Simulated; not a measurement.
System: AlP (slab).

```yaml
crystal:
  lattice:
    - [3.84239, 0.00000, 0.00000]
    - [0.00000, 5.43396, 0.00000]
    - [0.00000, 0.00000, 26.52716]
  atoms:
    - { symbol: Al, position: [0.50000, 0.55933, 0.29960] }
    - { symbol: P, position: [0.00000, 0.76289, 0.27596] }
    - { symbol: Al, position: [0.00000, 0.98269, 0.35204] }
    - { symbol: P, position: [0.50000, 0.23292, 0.35573] }
    - { symbol: Al, position: [0.50000, 0.48737, 0.42826] }
    - { symbol: P, position: [0.00000, 0.73972, 0.42675] }
    - { symbol: Al, position: [0.00000, 0.98487, 0.50000] }
    - { symbol: P, position: [0.50000, 0.23528, 0.50000] }
    - { symbol: Al, position: [0.50000, 0.48737, 0.57174] }
    - { symbol: P, position: [0.00000, 0.73972, 0.57325] }
    - { symbol: Al, position: [0.00000, 0.98269, 0.64796] }
    - { symbol: P, position: [0.50000, 0.23292, 0.64427] }
    - { symbol: Al, position: [0.50000, 0.55933, 0.70040] }
    - { symbol: P, position: [0.00000, 0.76289, 0.72404] }
```

These are results of an electronic-structure code, DFT LDA, scalar-relativistic, plane waves, PAW, not measurements.

Predict the valence pseudo-density and electron localisation function between the atoms.

Al–P (2.32 Å): the density is about 0.55 e/Å³ at the midpoint; the ELF peaks at about 0.95 between the atoms, as expected for localised, covalent bonding.
Al–P (2.34 Å): ρ is about 0.53 e/Å³ halfway; the ELF peaks at about 0.95 between the atoms (localised, covalent bonding).

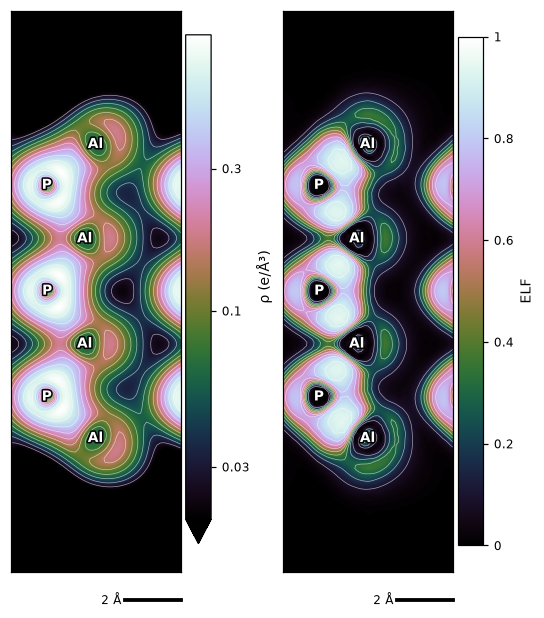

Computed valence pseudo-density and electron localisation function on the (100) plane of the calculation cell, a cut from vacuum to vacuum, in this order. 

The density is the valence pseudo-density of a PAW calculation; it isn't the true density close to the nuclei.

Timing: the LDA relaxation behind this (14 atoms in its input) took 7.1 min of wall time on one thread of Arm Neoverse N1, with a peak memory of 0.6 GiB. Launch command: `dft run input.yaml --threads 1 --pin off --max-ram 2560MiB --backend cpu --events-out ev --progress --plain --runs-dir out`. The host was shared, and the program was a development build.
